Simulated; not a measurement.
```
Co Sn
1.0
     6.36500    0.00000    0.00000
     0.00000    6.36500    0.00000
     0.00000    0.00000    5.45700
Co Sn
4 8
Direct
  0.00000 0.00000 0.25000
  0.50000 0.50000 0.75000
  0.00000 0.00000 0.75000
  0.50000 0.50000 0.25000
  0.15800 0.65800 0.00000
  0.65800 0.15800 0.50000
  0.34200 0.15800 0.00000
  0.84200 0.65800 0.50000
  0.84200 0.34200 0.00000
  0.34200 0.84200 0.50000
  0.15800 0.34200 0.50000
  0.65800 0.84200 0.00000
```

Space group I4/mcm; not relaxed (largest force 0.8 eV/Å); computed without spin polarisation.

All numbers below come from DFT PBE, scalar-relativistic, plane waves, PAW.

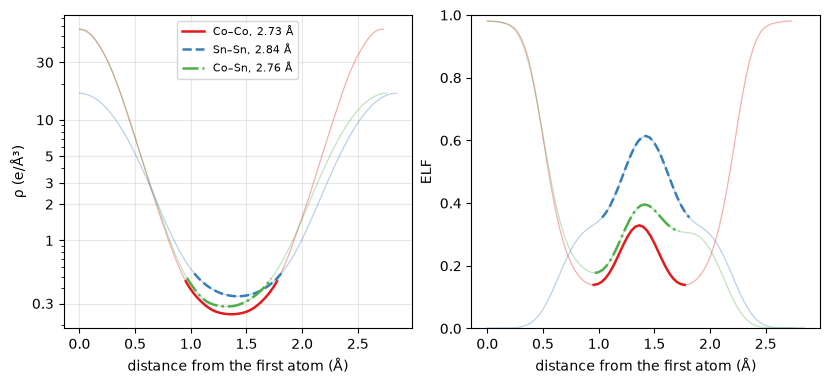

CoSn₂. Valence charge density (pseudo) and electron localisation function along straight lines between neighbouring atoms. Thin, pale parts lie inside the atomic spheres.

The density is the valence pseudo-density of a PAW calculation; it isn't the true density close to the nuclei.

Q: What can be read from the curves?

A: Co–Co (2.73 Å): the density is about 0.24 e/Å³ at the midpoint; the ELF is about 0.35 at the midpoint.
Sn–Sn (2.84 Å): the density is about 0.34 e/Å³ at the midpoint; the ELF peaks at about 0.60 between the atoms.
Co–Sn (2.76 Å): ρ is about 0.29 e/Å³ halfway; the ELF is about 0.40 at the midpoint.

Time and hardware: the PBE single point behind this (6 atoms in its input) took 25 s of wall time on one thread of AMD EPYC 9R45 (Zen 5), with a peak memory of 0.91 GiB. Launch command: `dft run input.yaml --threads 1 --pin off --max-ram 2560MiB --backend cpu --events-out ev --progress --plain --runs-dir out`. The host was shared, so the time is rough. The program was a development build.
